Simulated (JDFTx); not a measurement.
# Geometry relaxation of SiC (part 1 of 2)

System: SiC (P6₃mc, 4 atoms in the cell).
Method: Kohn-Sham DFT of a periodic cell, r2SCAN, SG15-PBE-1.2, no spin polarisation (JDFTx 1.7.0 (patched build)).

The structure derives from an entry of the Crystallography Open Database.

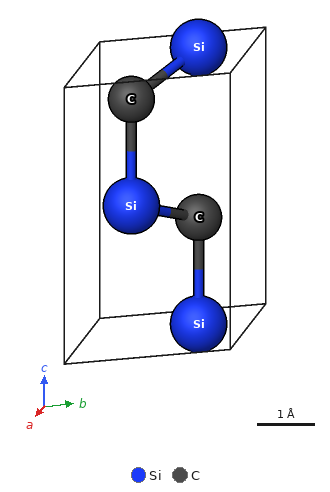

**Figure 1.** The input geometry (ball-and-stick view of the cell of the calculation, seen slightly off an axis). Near neighbours in the crystal (not all of them lie inside the picture): Si has 4 C at 1.87 to 1.94 Å; C has 4 Si at 1.87 to 1.94 Å.

The input:
```
lattice \
    5.8127975593    -2.9063987797     0.0000000000 \
    0.0000000000     5.0340303534     0.0000000000 \
    0.0000000000     0.0000000000     9.5393374771
coords-type Cartesian
ion Si     2.9063987800     1.6780101176     4.7696687386 1
ion Si    -0.0000000003     3.3560202358     0.0000000000 1
ion C      2.9063987800     1.6780101176     8.4423136672 1
ion C     -0.0000000003     3.3560202358     3.6726449287 1

ion-species pseudo/Si.upf
ion-species pseudo/C.upf
elec-cutoff 40 320
elec-ex-corr mgga-x-r2scan mgga-c-r2scan
kpoint-folding 6 6 3
elec-smearing Fermi 0.0018374661
elec-n-bands 14
electronic-SCF nIterations 100 energyDiffThreshold 1e-09
electronic-minimize nIterations 30 energyDiffThreshold 1e-7
forces-output-coords Cartesian
lattice-minimize nIterations 40 energyDiffThreshold 1e-6

dump-name run.$VAR
dump End Ecomponents EigStats BandEigs Kpoints Forces Stress
```

Run on 1 thread of Arm Neoverse V2, 24 GiB of memory available, shared host.

Launched with:
```bash
jdftx -c 1 -i SiC.in -o SiC.out
```

Log:
```
*************** JDFTx 1.7.0 (patched build) ***************

Input parsed successfully to the following command list (including defaults):
[... the input with its defaults ...]

---------- Setting up symmetries ----------

Found 24 point-group symmetries of the bravais lattice
Found 12 space-group symmetries with basis
Applied RMS atom displacement 3.7537e-10 bohrs to make symmetries exact.

---------- Initializing the Grid ----------
R =
[       5.8128      -2.9064            0  ]
[            0      5.03403            0  ]
[            0            0      9.53934  ]
unit cell volume = 279.138
G =
[    1.08092   0.624071         -0  ]
[          0    1.24814          0  ]
[          0         -0   0.658661  ]
Minimum fftbox size, Smin = [  48  48  80  ]
Chosen fftbox size, S = [  48  48  80  ]

---------- Initializing tighter grid for wavefunction operations ----------
R =
[       5.8128      -2.9064            0  ]
[            0      5.03403            0  ]
[            0            0      9.53934  ]
unit cell volume = 279.138
G =
[    1.08092   0.624071         -0  ]
[          0    1.24814          0  ]
[          0         -0   0.658661  ]
Minimum fftbox size, Smin = [  36  36  56  ]
Chosen fftbox size, S = [  36  36  56  ]

---------- Exchange Correlation functional ----------
Initialized LibXC exchange functional 'Re-regularized SCAN exchange by Furness et al'
Initialized LibXC correlation functional 'Re-regularized SCAN correlation by Furness et al'

---------- Setting up pseudopotentials ----------
Width of ionic core gaussian charges (only for fluid interactions / plotting) set to 0

Reading pseudopotential file 'pseudo/Si.upf':
  'Si' pseudopotential, 'PBE' functional
  Generated using ONCVPSP code by D. R. Hamann
  4 valence electrons, 0 orbitals, 4 projectors, 602 radial grid points, with lMax = 1
  Core radius for overlap checks: 2.98 bohrs.

Reading pseudopotential file 'pseudo/C.upf':
  'C' pseudopotential, 'PBE' functional
  Generated using ONCVPSP code by D. R. Hamann
  4 valence electrons, 0 orbitals, 4 projectors, 602 radial grid points, with lMax = 1
  Core radius for overlap checks: 1.23 bohrs.

Initialized 2 species with 4 total atoms.

Folded 1 k-points by 6x6x3 to 108 k-points.

---------- Setting up k-points, bands, fillings ----------
Adding inversion symmetry to k-mesh for non-inversion-symmetric unit cell.
Reduced to 14 k-points under symmetry.
Computing the number of bands and number of electrons
Calculating initial fillings.
nElectrons:  16.000000   nBands: 14   nStates: 14

----- Setting up reduced wavefunction bases (one per k-point) -----
average nbasis = 3374.417 , ideal nbasis = 3372.898

---------- Setting up ewald sum ----------
Optimum gaussian width for ewald sums = 2.069378 bohr.
Real space sum over 1089 unit cells with max indices [  5  5  4  ]
Reciprocal space sum over 2873 terms with max indices [  6  6  8  ]

---------- Allocating electronic variables ----------
Initializing wave functions:  (No orbitals for LCAO)  bandwidth-limited random numbers

--------- Lattice Minimization ---------

Setting the auxilliary hamiltonian equal to the subspace hamiltonian.

-------- Electronic minimization -----------
Will mix electronic and kinetic density at each iteration.
	FillingsUpdate:  mu: +0.603118224  nElectrons: 16.000000
	FillingsUpdate:  mu: +0.300000000  nElectrons: 16.000000
SCF: Cycle:  0   F: -18.284188649956903   dF: -4.641e+00   |Residual|: 2.137e+00   |deigs|: 3.143e-01
	FillingsUpdate:  mu: +0.300000000  nElectrons: 16.000000
SCF: Cycle:  1   F: -18.768548963450407   dF: -4.844e-01   |Residual|: 1.849e+00   |deigs|: 9.011e-02
	FillingsUpdate:  mu: +0.449999000  nElectrons: 16.000000
SCF: Cycle:  2   F: -19.017003338777073   dF: -2.485e-01   |Residual|: 1.434e+00   |deigs|: 1.628e-01
	FillingsUpdate:  mu: +0.402859580  nElectrons: 16.000000
SCF: Cycle:  3   F: -19.292893135743771   dF: -2.759e-01   |Residual|: 2.877e-01   |deigs|: 5.225e-02
	FillingsUpdate:  mu: +0.404025708  nElectrons: 16.000000
SCF: Cycle:  4   F: -19.302956596647022   dF: -1.006e-02   |Residual|: 1.050e-01   |deigs|: 4.425e-03
	FillingsUpdate:  mu: +0.404571581  nElectrons: 16.000000
SCF: Cycle:  5   F: -19.302811881242796   dF: +1.447e-04   |Residual|: 1.134e-01   |deigs|: 8.324e-04
	FillingsUpdate:  mu: +0.406605464  nElectrons: 16.000000
SCF: Cycle:  6   F: -19.303708185817477   dF: -8.963e-04   |Residual|: 1.911e-02   |deigs|: 3.689e-03
	FillingsUpdate:  mu: +0.407141196  nElectrons: 16.000000
SCF: Cycle:  7   F: -19.303641184820599   dF: +6.700e-05   |Residual|: 2.435e-02   |deigs|: 6.856e-04
	FillingsUpdate:  mu: +0.406418733  nElectrons: 16.000000
SCF: Cycle:  8   F: -19.303729789202958   dF: -8.860e-05   |Residual|: 2.629e-03   |deigs|: 1.179e-03
	FillingsUpdate:  mu: +0.406324941  nElectrons: 16.000000
SCF: Cycle:  9   F: -19.303730922392678   dF: -1.133e-06   |Residual|: 1.546e-03   |deigs|: 1.363e-04
	FillingsUpdate:  mu: +0.406390522  nElectrons: 16.000000
SCF: Cycle: 10   F: -19.303731383666960   dF: -4.613e-07   |Residual|: 5.637e-04   |deigs|: 6.313e-05
	FillingsUpdate:  mu: +0.406388362  nElectrons: 16.000000
SCF: Cycle: 11   F: -19.303731407153165   dF: -2.349e-08   |Residual|: 3.970e-04   |deigs|: 1.269e-05
	FillingsUpdate:  mu: +0.406390169  nElectrons: 16.000000
SCF: Cycle: 12   F: -19.303731414862330   dF: -7.709e-09   |Residual|: 1.084e-04   |deigs|: 1.133e-05
	FillingsUpdate:  mu: +0.406390252  nElectrons: 16.000000
SCF: Cycle: 13   F: -19.303731416003611   dF: -1.141e-09   |Residual|: 8.185e-05   |deigs|: 9.064e-06
	FillingsUpdate:  mu: +0.406390096  nElectrons: 16.000000
SCF: Cycle: 14   F: -19.303731416579435   dF: -5.758e-10   |Residual|: 2.098e-05   |deigs|: 9.934e-06
	FillingsUpdate:  mu: +0.406390105  nElectrons: 16.000000
SCF: Cycle: 15   F: -19.303731416696031   dF: -1.166e-10   |Residual|: 3.417e-06   |deigs|: 9.463e-06
SCF: Converged (|Delta E|<1.000000e-09 for 2 iters).

Setting wave functions to eigenvectors of Hamiltonian
# Lattice vectors:
R =
[       5.8128      -2.9064            0  ]
[            0      5.03403            0  ]
[            0            0      9.53934  ]
unit cell volume = 279.138

# Strain tensor in Cartesian coordinates:
[            0            0            0  ]
[            0            0            0  ]
[            0            0            0  ]

# Stress tensor in Cartesian coordinates [Eh/a0^3]:
[ -9.90777e-05            0            0  ]
[            0 -9.90777e-05            0  ]
[            0            0  3.65943e-05  ]

# Ionic positions in cartesian coordinates:
ion Si   2.906398779683333   1.678010117800000   4.769668738575001 1
ion Si   0.000000000016667   3.356020235600000   0.000000000025001 1
ion C   2.906398779683333   1.678010117800000   8.442313667224999 1
ion C   0.000000000016667   3.356020235600000   3.672644928675000 1

# Forces in Cartesian coordinates:
force Si  -0.000000000000000   0.000000000000000   0.014962122198295 1
force Si  -0.000000000000000  -0.000000000000000   0.014962122198295 1
force C   0.000000000000000   0.000000000000000  -0.015205284550808 1
force C   0.000000000000000  -0.000000000000000  -0.015205284550808 1

# Energy components:
   Eewald =      -20.8945946025907965
       EH =        2.4095719468043320
     Eloc =       -8.4897644090021593
      Enl =        2.0692596975307707
      Exc =       -6.1002467491065966
       KE =       11.7020426996684215
-------------------------------------
     Etot =      -19.3037314166960279
       TS =        0.0000000000000045
-------------------------------------
        F =      -19.3037314166960314

LatticeMinimize: Iter:   0  F: -19.303731416696031  |grad|_K:  3.079e-02

-------- Electronic minimization -----------
Will mix electronic and kinetic density at each iteration.
	FillingsUpdate:  mu: +0.406390105  nElectrons: 16.000000
	FillingsUpdate:  mu: +0.402285350  nElectrons: 16.000000
SCF: Cycle:  0   F: -19.304291338846763   dF: -3.481e-03   |Residual|: 5.146e-02   |deigs|: 2.923e-04
	FillingsUpdate:  mu: +0.402797532  nElectrons: 16.000000
SCF: Cycle:  1   F: -19.304474741650694   dF: -1.834e-04   |Residual|: 2.750e-02   |deigs|: 3.297e-04
	FillingsUpdate:  mu: +0.403313051  nElectrons: 16.000000
SCF: Cycle:  2   F: -19.304522955614665   dF: -4.821e-05   |Residual|: 3.167e-03   |deigs|: 3.547e-04
	FillingsUpdate:  mu: +0.403242846  nElectrons: 16.000000
SCF: Cycle:  3   F: -19.304524620431849   dF: -1.665e-06   |Residual|: 1.242e-03   |deigs|: 5.217e-05
	FillingsUpdate:  mu: +0.403243316  nElectrons: 16.000000
SCF: Cycle:  4   F: -19.304524707733503   dF: -8.730e-08   |Residual|: 2.035e-04   |deigs|: 8.745e-06
	FillingsUpdate:  mu: +0.403247128  nElectrons: 16.000000
SCF: Cycle:  5   F: -19.304524727063821   dF: -1.933e-08   |Residual|: 1.256e-04   |deigs|: 4.365e-06
	FillingsUpdate:  mu: +0.403245502  nElectrons: 16.000000
SCF: Cycle:  6   F: -19.304524732095647   dF: -5.032e-09   |Residual|: 3.400e-05   |deigs|: 2.884e-06
	FillingsUpdate:  mu: +0.403245107  nElectrons: 16.000000
SCF: Cycle:  7   F: -19.304524733418358   dF: -1.323e-09   |Residual|: 7.856e-06   |deigs|: 2.369e-06
	FillingsUpdate:  mu: +0.403245140  nElectrons: 16.000000
SCF: Cycle:  8   F: -19.304524733848403   dF: -4.300e-10   |Residual|: 8.300e-06   |deigs|: 2.307e-06
	FillingsUpdate:  mu: +0.403245312  nElectrons: 16.000000
SCF: Cycle:  9   F: -19.304524733983289   dF: -1.349e-10   |Residual|: 2.021e-06   |deigs|: 2.086e-06
SCF: Converged (|Delta E|<1.000000e-09 for 2 iters).

Setting wave functions to eigenvectors of Hamiltonian
# Lattice vectors:
R =
[      5.81656     -2.90828            0  ]
[ -3.73843e-14      5.03729            0  ]
[            0            0      9.53706  ]
unit cell volume = 279.433

# Strain tensor in Cartesian coordinates:
[  0.000647514            0            0  ]
[            0  0.000647514            0  ]
[            0            0 -0.000239159  ]

# Stress tensor in Cartesian coordinates [Eh/a0^3]:
[ -6.48321e-05            0            0  ]
[            0 -6.48321e-05            0  ]
[            0            0  7.67746e-06  ]

# Ionic positions in cartesian coordinates:
ion Si   2.908280712331354   1.679096652120900   4.783608124970244 1
ion Si   0.000000000016656   3.358193304241838   0.015080095994965 1
ion C   2.908280712331354   1.679096652120900   8.425214515307776 1
ion C   0.000000000016656   3.358193304241838   3.656686486332497 1

# Forces in Cartesian coordinates:
force Si  -0.000000000000000  -0.000000000000000   0.010011509300372 1
force Si  -0.000000000000000  -0.000000000000000   0.010011509300372 1
force C  -0.000000000000000   0.000000000000000  -0.010205112391894 1
force C   0.000000000000000  -0.000000000000000  -0.010205112391894 1

# Energy components:
   Eewald =      -20.8914721490306299
       EH =        2.4077849404725655
     Eloc =       -8.4857375271403210
      Enl =        2.0688407503405468
      Exc =       -6.0981992324929868
       KE =       11.6942584838675359
-------------------------------------
     Etot =      -19.3045247339832855
       TS =        0.0000000000000037
-------------------------------------
        F =      -19.3045247339832891

LatticeMinimize: Iter:   1  F: -19.304524733983289  |grad|_K:  2.060e-02  alpha:  1.000e+00  linmin: -6.421e-01

-------- Electronic minimization -----------
Will mix electronic and kinetic density at each iteration.
	FillingsUpdate:  mu: +0.403245312  nElectrons: 16.000000
	FillingsUpdate:  mu: +0.397935740  nElectrons: 16.000000
SCF: Cycle:  0   F: -19.304237368236304   dF: -1.307e-02   |Residual|: 9.994e-02   |deigs|: 1.082e-03
	FillingsUpdate:  mu: +0.398158571  nElectrons: 16.000000
SCF: Cycle:  1   F: -19.304932848440234   dF: -6.955e-04   |Residual|: 5.338e-02   |deigs|: 6.107e-04
	FillingsUpdate:  mu: +0.398434361  nElectrons: 16.000000
SCF: Cycle:  2   F: -19.305113878003752   dF: -1.810e-04   |Residual|: 6.133e-03   |deigs|: 6.432e-04
	FillingsUpdate:  mu: +0.398372836  nElectrons: 16.000000
SCF: Cycle:  3   F: -19.305119954717263   dF: -6.077e-06   |Residual|: 2.240e-03   |deigs|: 1.000e-04
	FillingsUpdate:  mu: +0.398363136  nElectrons: 16.000000
SCF: Cycle:  4   F: -19.305120172178576   dF: -2.175e-07   |Residual|: 5.983e-04   |deigs|: 1.137e-05
	FillingsUpdate:  mu: +0.398373787  nElectrons: 16.000000
SCF: Cycle:  5   F: -19.305120254062913   dF: -8.188e-08   |Residual|: 2.552e-04   |deigs|: 1.118e-05
	FillingsUpdate:  mu: +0.398369593  nElectrons: 16.000000
SCF: Cycle:  6   F: -19.305120272816851   dF: -1.875e-08   |Residual|: 6.085e-05   |deigs|: 3.287e-06
	FillingsUpdate:  mu: +0.398369906  nElectrons: 16.000000
SCF: Cycle:  7   F: -19.305120277154902   dF: -4.338e-09   |Residual|: 2.459e-05   |deigs|: 1.692e-06
	FillingsUpdate:  mu: +0.398369937  nElectrons: 16.000000
SCF: Cycle:  8   F: -19.305120278612574   dF: -1.458e-09   |Residual|: 2.892e-05   |deigs|: 1.050e-06
	FillingsUpdate:  mu: +0.398370693  nElectrons: 16.000000
SCF: Cycle:  9   F: -19.305120279176705   dF: -5.641e-10   |Residual|: 9.975e-06   |deigs|: 1.147e-06
	FillingsUpdate:  mu: +0.398370628  nElectrons: 16.000000
SCF: Cycle: 10   F: -19.305120279377057   dF: -2.004e-10   |Residual|: 3.524e-06   |deigs|: 7.340e-07
SCF: Converged (|Delta E|<1.000000e-09 for 2 iters).

Setting wave functions to eigenvectors of Hamiltonian
# Lattice vectors:
R =
[      5.82339     -2.91169            0  ]
[ -1.05321e-13       5.0432            0  ]
[            0            0      9.54188  ]
unit cell volume = 280.231

# Strain tensor in Cartesian coordinates:
[   0.00182194 -1.81186e-14            0  ]
[ -1.81189e-14   0.00182194            0  ]
[            0            0  0.000266509  ]

# Stress tensor in Cartesian coordinates [Eh/a0^3]:
[ -1.14772e-06            0            0  ]
[            0 -1.14772e-06            0  ]
[            0            0 -4.25031e-05  ]

# Ionic positions in cartesian coordinates:
ion Si   2.911694057050172   1.681067347613089   4.815392930166502 1
ion Si   0.000000000016636   3.362134695226284   0.044453031744696 1
ion C   2.911694057050172   1.681067347613089   8.400110588478407 1
ion C   0.000000000016636   3.362134695226284   3.629170690056601 1

# Forces in Cartesian coordinates:
force Si   0.000000000000000   0.000000000000000  -0.000542021296093 1
force Si  -0.000000000000000  -0.000000000000000  -0.000542021296093 1
force C   0.000000000000000   0.000000000000000   0.000674410451858 1
force C  -0.000000000000000   0.000000000000000   0.000674410451858 1

# Energy components:
   Eewald =      -20.8769433428150322
       EH =        2.4060853541554792
     Eloc =       -8.4865903409811949
      Enl =        2.0683511338899221
      Exc =       -6.0933618115539954
       KE =       11.6773387279277703
-------------------------------------
     Etot =      -19.3051202793770500
       TS =        0.0000000000000086
-------------------------------------
        F =      -19.3051202793770571

LatticeMinimize: Iter:   2  F: -19.305120279377057  |grad|_K:  2.192e-03  alpha:  1.000e+00  linmin:  9.184e-02

-------- Electronic minimization -----------
Will mix electronic and kinetic density at each iteration.
	FillingsUpdate:  mu: +0.398370628  nElectrons: 16.000000
	FillingsUpdate:  mu: +0.398132394  nElectrons: 16.000000
SCF: Cycle:  0   F: -19.305124072018195   dF: -4.777e-05   |Residual|: 6.039e-03   |deigs|: 4.364e-06
	FillingsUpdate:  mu: +0.398138244  nElectrons: 16.000000
SCF: Cycle:  1   F: -19.305127267194372   dF: -3.195e-06   |Residual|: 3.176e-03   |deigs|: 6.111e-05
	FillingsUpdate:  mu: +0.398130072  nElectrons: 16.000000
SCF: Cycle:  2   F: -19.305128162358088   dF: -8.952e-07   |Residual|: 3.223e-04   |deigs|: 5.925e-05
	FillingsUpdate:  mu: +0.398112573  nElectrons: 16.000000
SCF: Cycle:  3   F: -19.305128222575451   dF: -6.022e-08   |Residual|: 1.696e-04   |deigs|: 1.034e-05
	FillingsUpdate:  mu: +0.398111672  nElectrons: 16.000000
SCF: Cycle:  4   F: -19.305128231444233   dF: -8.869e-09   |Residual|: 7.232e-05   |deigs|: 1.834e-06
	FillingsUpdate:  mu: +0.398114459  nElectrons: 16.000000
SCF: Cycle:  5   F: -19.305128233345119   dF: -1.901e-09   |Residual|: 2.253e-05   |deigs|: 1.447e-06
	FillingsUpdate:  mu: +0.398115585  nElectrons: 16.000000
SCF: Cycle:  6   F: -19.305128233947901   dF: -6.028e-10   |Residual|: 1.841e-05   |deigs|: 6.605e-07
	FillingsUpdate:  mu: +0.398113889  nElectrons: 16.000000
SCF: Cycle:  7   F: -19.305128234117525   dF: -1.696e-10   |Residual|: 1.202e-05   |deigs|: 7.383e-07
SCF: Converged (|Delta E|<1.000000e-09 for 2 iters).

Setting wave functions to eigenvectors of Hamiltonian
# Lattice vectors:
R =
[       5.8235     -2.91175            0  ]
[ -1.06469e-13       5.0433            0  ]
[            0            0      9.54833  ]
unit cell volume = 280.431

# Strain tensor in Cartesian coordinates:
[    0.0018417  -1.8329e-14            0  ]
[ -1.83163e-14    0.0018417            0  ]
[            0            0  0.000942593  ]

# Stress tensor in Cartesian coordinates [Eh/a0^3]:
[ -1.98612e-06            0            0  ]
[            0 -1.98612e-06            0  ]
[            0            0 -2.48019e-05  ]

# Ionic positions in cartesian coordinates:
ion Si   2.911751507509670   1.681100516651345   4.817031475260389 1
ion Si   0.000000000016636   3.362201033302797   0.042866882478741 1
ion C   2.911751507509670   1.681100516651345   8.407404446761293 1
ion C   0.000000000016636   3.362201033302797   3.633239853979645 1
```
